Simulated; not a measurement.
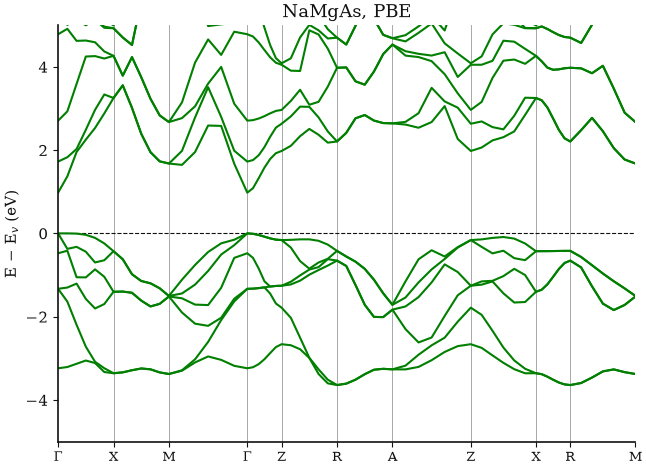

Band structure. Energies are counted from the top of the valence band. The path runs straight from each named point to the next. The path has few k points, so lines between them are rough.

System: NaMgAs, space group P4/nmm (No. 129), 6 atoms in the cell, a database entry, rescaled.

```cif
data_structure
_symmetry_space_group_name_H-M 'P 1'
_symmetry_Int_Tables_number 1
_cell_length_a 4.4257
_cell_length_b 4.4257
_cell_length_c 7.1440
_cell_angle_alpha 90.000
_cell_angle_beta 90.000
_cell_angle_gamma 90.000
_cell_volume 139.92
loop_
_atom_site_label
_atom_site_type_symbol
_atom_site_fract_x
_atom_site_fract_y
_atom_site_fract_z
_atom_site_occupancy
As1 As 0.25000 0.25000 0.21441 1
As2 As 0.75000 0.75000 0.78559 1
Mg1 Mg 0.75000 0.25000 0.00000 1
Mg2 Mg 0.25000 0.75000 0.00000 1
Na1 Na 0.25000 0.25000 0.63048 1
Na2 Na 0.75000 0.75000 0.36952 1
```

Method: DFT with PBE, PAW plane waves, no spin polarisation, 6×6×4 k mesh, 420 eV cutoff.

> Is there a gap? Give its size, its kind and where the band edges lie.

A semiconductor. The gap along this path is 0.98 eV and direct: both edges lie at Γ.

> What are the direct gaps at Z, M and A?

The direct gaps are 2.14 eV at Z, 3.18 eV at M and 4.36 eV at A.

> How much do the top valence band and the lowest conduction band disperse along the path?

The top valence band spans 1.7 eV and the lowest conduction band 2.6 eV.

Run time: the run behind this (6 atoms in its input) took 58 s of wall time on one thread (processor not recorded). The program was a development build.
